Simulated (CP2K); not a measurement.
**SrCl$_{2}$: 6 runs along one coordinate**

System: SrCl$_{2}$ (Fm-3m, 3 atoms in the cell).
Method: Kohn-Sham DFT of a periodic cell, LDA, GTH-PADE with UZH-TZVP basis, no spin polarisation (CP2K 2026.2).

The 6 runs differ only in the geometry, by an even scaling of the cell at fixed fractional positions. The structure derives from an entry of the Crystallography Open Database.

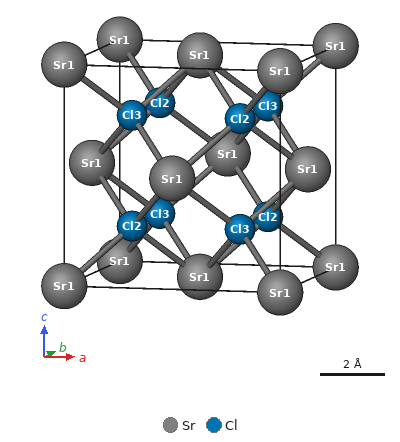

Figure 1. The structure of run 4 (ball-and-stick view of the cell 4 times as large as that of the calculation, set on its symmetry axes, seen at an oblique angle; atoms are numbered from 1 in the order of the input). An atom can appear more than once, as a periodic image.

**Input of run 4**
```
&GLOBAL
  PROJECT srcl2_eos
  RUN_TYPE ENERGY_FORCE
  PRINT_LEVEL LOW
&END GLOBAL
&FORCE_EVAL
  METHOD QS
  STRESS_TENSOR ANALYTICAL
  &DFT
    BASIS_SET_FILE_NAME BASIS_MOLOPT_UZH
    POTENTIAL_FILE_NAME GTH_POTENTIALS
    WFN_RESTART_FILE_NAME previous-RESTART.kp
    &MGRID
      CUTOFF 600
      REL_CUTOFF 60
      NGRIDS 4
    &END MGRID
    &QS
      METHOD GPW
      EPS_DEFAULT 1.0E-9
    &END QS
    &KPOINTS
      SCHEME MONKHORST-PACK 7 7 7
      GAMMA_CENTERED T
      SYMMETRY T
      SYMMETRY_BACKEND SPGLIB
    &END KPOINTS
    &SCF
      SCF_GUESS RESTART
      EPS_SCF 1.0E-6
      MAX_SCF 100
      ADDED_MOS 12
      CHOLESKY OFF
      EPS_EIGVAL 1.0E-7
      &DIAGONALIZATION ON
        ALGORITHM STANDARD
      &END DIAGONALIZATION
      &MIXING ON
        METHOD BROYDEN_MIXING
        ALPHA 0.4
        BETA 1.5
        NBUFFER 8
      &END MIXING
      &SMEAR ON
        METHOD FERMI_DIRAC
        ELECTRONIC_TEMPERATURE 580.23
      &END SMEAR
    &END SCF
    &XC
      &XC_FUNCTIONAL
        &LDA_X
        &END LDA_X
        &LDA_C_PW
        &END LDA_C_PW
      &END XC_FUNCTIONAL
    &END XC
    &PRINT
      &KPOINTS ON
      &END KPOINTS
      &MULLIKEN ON
      &END MULLIKEN
      &MO ON
        ENERGIES T
        OCCUPATION_NUMBERS T
        &EACH
          QS_SCF 0
        &END EACH
        ADD_LAST NUMERIC
      &END MO
    &END PRINT
  &END DFT
  &SUBSYS
    &CELL
      ABC 4.9659435071 4.9659435071 4.9659435072
      ALPHA_BETA_GAMMA 60.0000000001 59.9999999999 59.9999999995
      PERIODIC XYZ
    &END CELL
    &COORD
      SCALED
      Sr  0.0000000000 0.0000000000 0.0000000000
      Cl  0.7500000000 0.7500000000 0.7500000000
      Cl  0.2500000000 0.2500000000 0.2500000000
    &END COORD
    &KIND Sr
      BASIS_SET TZVP-MOLOPT-PBE-GTH-q10
      POTENTIAL GTH-PADE-q10
    &END KIND
    &KIND Cl
      BASIS_SET TZVP-MOLOPT-PBE-GTH-q7
      POTENTIAL GTH-PADE-q7
    &END KIND
    &PRINT
      &ATOMIC_COORDINATES ON
      &END ATOMIC_COORDINATES
      &CELL ON
      &END CELL
    &END PRINT
  &END SUBSYS
  &PRINT
    &FORCES ON
    &END FORCES
    &STRESS_TENSOR ON
    &END STRESS_TENSOR
  &END PRINT
&END FORCE_EVAL
```

Command:
```bash
OMP_NUM_THREADS=1 cp2k.psmp -i srcl2_eos.inp -o srcl2_eos.out
```

Lattice vectors (Å) and fractional positions of run 4:
```
   4.965944    0.000000    0.000000
   2.482972    4.300633    0.000000
   2.482972    1.433544    4.054676
Sr  0.000000  0.000000  0.000000
Cl  0.750000  0.750000  0.750000
Cl  0.250000  0.250000  0.250000
```

Run 5 has the same physical settings and fractional positions; its lattice vectors (Å) are:
```
   4.998191    0.000000    0.000000
   2.499095    4.328560    0.000000
   2.499095    1.442853    4.081006
```

**Results, with one run withheld**

```tsv
run	volume per atom (Å³)	free energy per atom, from the lowest run given (meV)	pressure (GPa)	gap on the mesh (eV)
1	26.601	0.00	0.01	5.10
2	27.167	1.54	−0.86	5.02
3	27.733	5.97	−1.64	4.94
4	28.865	22.30	−2.93	4.78
5	29.431	?	?	?
6	29.997	46.80	−3.96	4.64
```

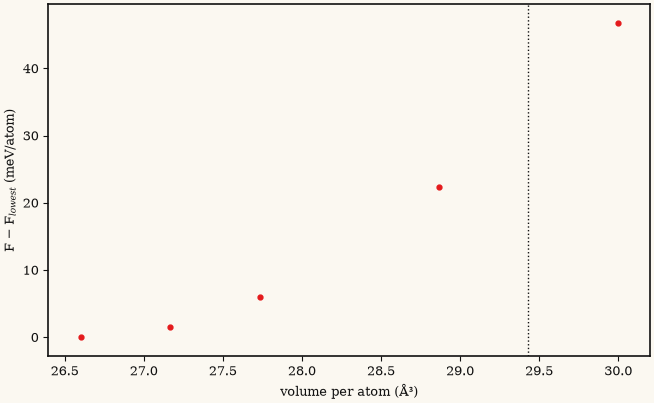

Figure 2. Free energy per atom of the runs given; the dotted line marks run 5.

What should run 5 give?

A cubic polynomial in V^(−2/3) (the Birch–Murnaghan form), fitted to the 5 runs given, misses them by under 0.01 meV per atom. With x = V^(−2/3) − 0.10837 Å⁻², it reads F = 9.3633 − 4861.5 x + 6.2497e+05 x² + 1.5891e+06 x³ (meV per atom). At run 5 it gives 33.64 meV per atom, and the run itself gives 33.64. The slope of the fit gives a pressure −dF/dV of −3.48 GPa there, and the run prints −3.48 GPa. The fit has its minimum at 26.607 Å³ per atom, where V d²F/dV² gives 43.3 GPa: the bulk modulus at this level, since symmetry fixes the shape and the positions. The gap on the mesh goes, without turning, from 5.10 eV in run 1 to 4.64 eV in run 6; run 5 has 4.71 eV. These are gaps of this functional on this mesh, which can miss the band edges; they aren't the measured gap.

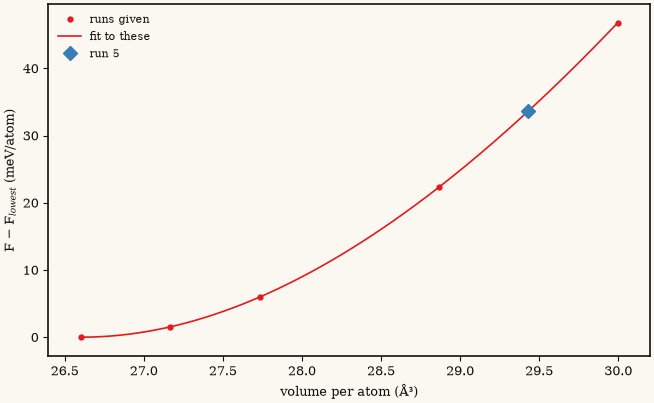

Figure 3. The fit and the withheld run.

**Some lines of the output (run 5)**
```
[...]
  Step     Update method      Time    Convergence         Total energy    Change
  Fermi energy:                                                 0.10395705808693
  Total energy:                                               -60.96405341448497
  Total energy (extrapolated to T->0):                        -60.96405341448497
 MO| E(Fermi):            0.103957 a.u.          2.828815 eV
 MO| Band gap:            0.279228 a.u.          7.598182 eV
 MO| Band gap:            0.259386 a.u.          7.058246 eV
 MO| Band gap:            0.233081 a.u.          6.342459 eV
 MO| Band gap:            0.235860 a.u.          6.418084 eV
 MO| Band gap:            0.260937 a.u.          7.100446 eV
 MO| Band gap:            0.246964 a.u.          6.720235 eV
 MO| Band gap:            0.238608 a.u.          6.492841 eV
 MO| Band gap:            0.245802 a.u.          6.688600 eV
 MO| Band gap:            0.250340 a.u.          6.812094 eV
```

Time and hardware: 6 timed runs behind this (LDA single point; inputs of 3 atoms) needed 12 to 15 s of wall time each (median 14 s), on one thread of Arm Neoverse V1. The hosts were shared with other jobs, which can slow a run.
